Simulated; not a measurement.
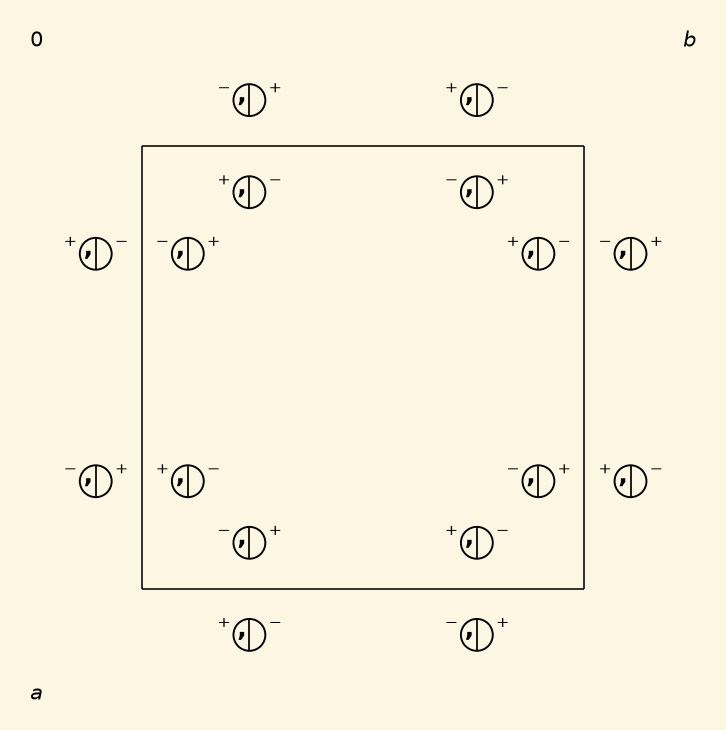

General positions of a space group, projected down c, computed from the operations of a computed or model structure of composition RbZn4As3.

A circle is a general position, a comma marks the mirror image, + and − with a fraction give the height (along the projection axis: ½+ is ½ plus the coordinate, − is its negative), and a split circle stands for two positions above each other.

Which space group is it?

P4/mmm (No. 123); primitive tetragonal, point group 4/mmm, 16 general positions a cell.

Write the general positions (in any order).

x, y, z; −x, −y, −z; −y, x, z; y, −x, −z; −x, −y, z; x, y, −z; y, −x, z; −y, x, −z; x, −y, −z; −x, y, z; −y, −x, −z; y, x, z; −x, y, −z; x, −y, z; y, x, −z; −y, −x, z

Run time: the run behind this (8 atoms in its input) took 81 s on 2 threads of Intel Xeon 6975P-C (Granite Rapids), with a peak memory of 0.95 GiB. The host was shared with other jobs. The program was a development build.
